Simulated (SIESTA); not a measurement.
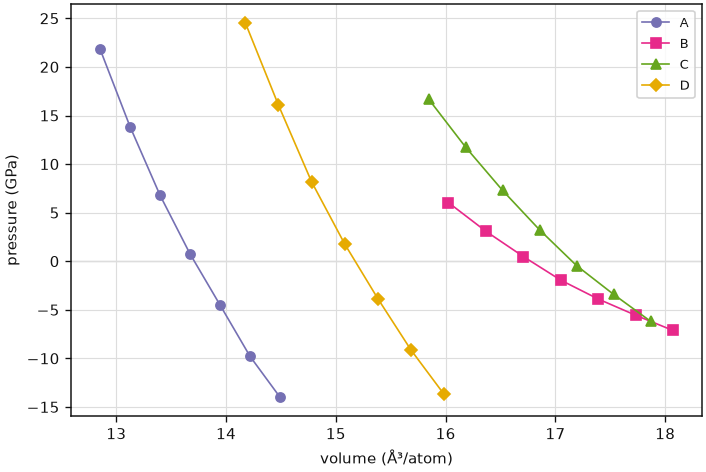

The picture above shows the pressure against volume, with one curve for each element, for Ag, Au, Pt and Rh (all in space group Fm-3m (No. 225)). The labels are replaced by letters.

Calculation (SIESTA 5.4.2): DFT in numerical atomic orbitals with pseudopotentials, no spin polarisation; energies at scaled volumes of the given cell, shape and fractions fixed, counted from the fit's minimum, third-order Birch-Murnaghan fit. Level: PBEsol.

occupations Fermi–Dirac; smearing width 0.05 eV.

> Which letter stands for which compound?

A: Rh; B: Ag; C: Au; D: Pt.

Keep in mind: mulliken charges mean little with such far-reaching orbitals; short basis over semicore shells (Ag, Au, Pt); spin-orbit coupling left out, heavy elements (Au, Pt).

Timing: 4 timed runs behind this (PBEsol equation of state) needed 2 to 3.9 min of wall time each, on one thread of various AMD EPYC, Arm Neoverse and Intel Xeon processors. The hosts were shared with other jobs, which can slow a run.
